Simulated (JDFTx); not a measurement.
# A series of single points on TlI

System: TlI (2 atoms in the cell).
Method: Kohn-Sham DFT of a periodic cell, PBEsol, PseudoDojo-SR-PBEsol-0.4.1-standard, no spin polarisation (JDFTx 1.7.0 (patched build)).

The 7 runs differ only in the geometry, by an even scaling of the cell at fixed fractional positions. The structure derives from an entry of the Crystallography Open Database.

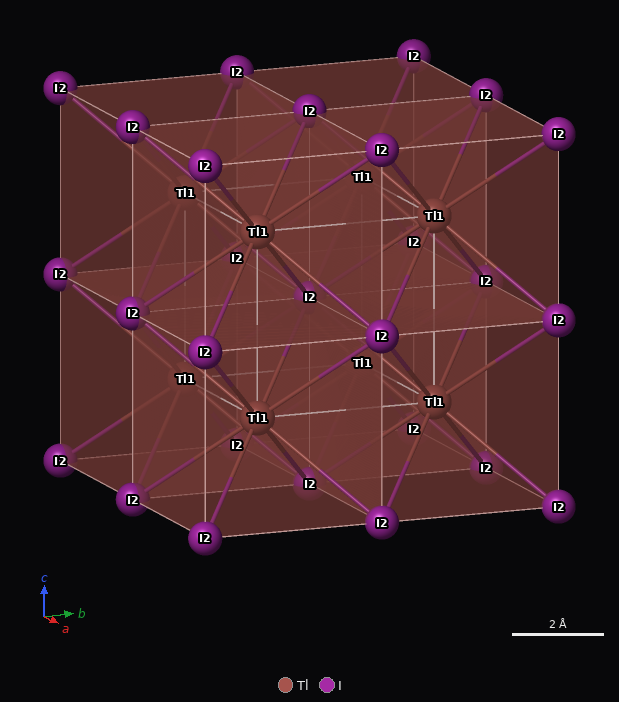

Figure 1. The structure of run 4 (polyhedral view of the cell of the calculation, seen slightly off an axis; polyhedra are completed across the faces of the cell; atoms are numbered from 1 in the order of the input). An atom can appear more than once, as a periodic image.

## Input of run 4
```
lattice \
    7.9330702712     0.0000000000     0.0000000000 \
    0.0000000000     7.9330702712     0.0000000000 \
    0.0000000000     0.0000000000     7.9330702712
coords-type Lattice
ion Tl     0.0000000000     0.0000000000     0.0000000000 1
ion I      0.5000000000     0.5000000000     0.5000000000 1

ion-species pseudo/Tl.upf
ion-species pseudo/I.upf
elec-cutoff 35 280
elec-ex-corr gga-PBEsol
kpoint-folding 6 6 6
elec-smearing Fermi 0.0018374661
elec-n-bands 16
electronic-SCF nIterations 100 energyDiffThreshold 1e-09
electronic-minimize nIterations 30 energyDiffThreshold 1e-7
forces-output-coords Cartesian

dump-name run.$VAR
dump End Ecomponents EigStats BandEigs Kpoints Forces Stress
```

Command:
```bash
jdftx -c 1 -i TlI.in -o TlI.out
```

Run 2 differs from it as follows:
```diff
-    7.9330702712     0.0000000000     0.0000000000 \
-    0.0000000000     7.9330702712     0.0000000000 \
-    0.0000000000     0.0000000000     7.9330702712
+    7.8258534757     0.0000000000     0.0000000000 \
+    0.0000000000     7.8258534757     0.0000000000 \
+    0.0000000000     0.0000000000     7.8258534757
```

## Results, with one run withheld

| run | volume per atom (Å³) | free energy per atom, from the lowest run given (meV) | pressure (GPa) | gap on the mesh (eV) |
| --- | --- | --- | --- | --- |
| 1 | 34.772 | 0.00 | 0.43 | 1.29 |
| 2 | 35.511 | ? | ? | ? |
| 3 | 36.251 | 0.50 | −0.51 | 1.45 |
| 4 | 36.991 | 3.76 | −0.90 | 1.52 |
| 5 | 37.731 | 8.70 | −1.24 | 1.59 |
| 6 | 38.471 | 15.11 | −1.54 | 1.65 |
| 7 | 39.211 | 22.81 | −1.80 | 1.71 |

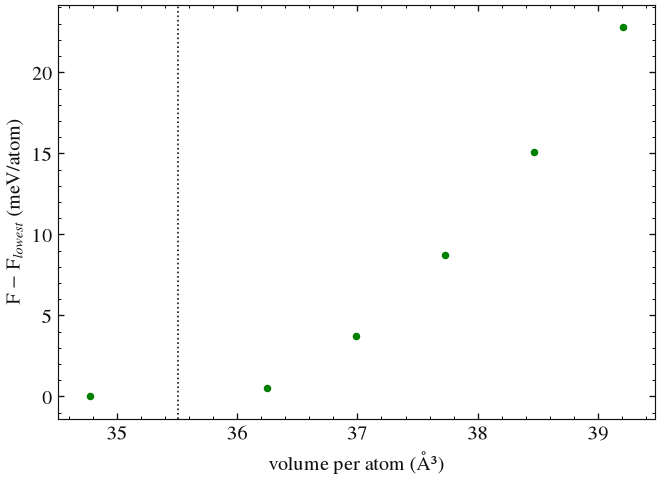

Figure 2. Free energy per atom of the runs given; the dotted line marks run 2.

Estimate the energy of run 2 from the others.

A cubic polynomial in V^(−2/3) (the Birch–Murnaghan form), fitted to the 6 runs given, misses them by under 0.01 meV per atom. With x = V^(−2/3) − 0.08975 Å⁻², it reads F = 4.9438 − 3850.5 x + 6.2477e+05 x² + 4.5695e+06 x³ (meV per atom). At run 2 it gives −0.84 meV per atom, and the run itself gives −0.84. The slope of the fit gives a pressure −dF/dV of −0.06 GPa there, and the run prints −0.07 GPa. The fit has its minimum at 35.411 Å³ per atom, where V d²F/dV² gives 23 GPa: the bulk modulus at this level, since symmetry fixes the shape and the positions. The gap on the mesh goes, without turning, from 1.29 eV in run 1 to 1.71 eV in run 7; run 2 has 1.37 eV. These are gaps of this functional on this mesh, which can miss the band edges; they aren't the measured gap.

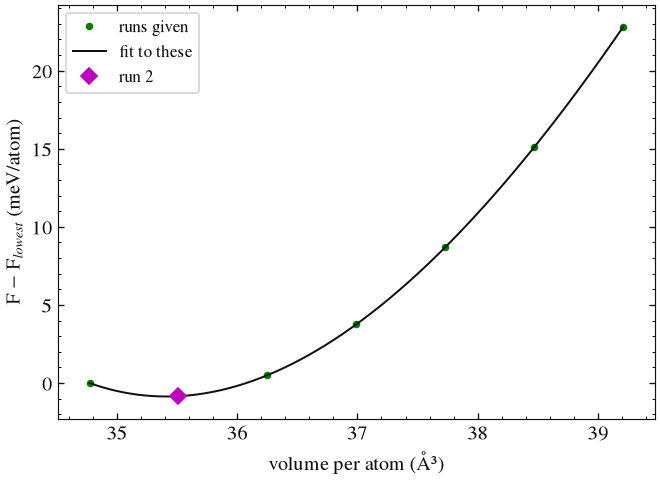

Figure 3. The fit and the withheld run.

## Some lines of the output (run 2)
```
[...]
unit cell volume = 479.286
     Etot =      -62.4534645468868135
        F =      -62.4534645499033445
	HOMO-LUMO gap: +0.050335
	Optical gap  : +0.065199 at state 3 ( [ +0.000000 +0.000000 +0.500000 ] spin 0 )
```

Notes: Spin–orbit coupling is left out, which matters for Tl.

Timing: 7 timed runs behind this (PBEsol equation of state; inputs of 2 atoms) took 59 to 63 s of wall time each (median 61 s), on one thread of AMD EPYC 7R43 (Zen 3). The hosts were shared with other jobs.
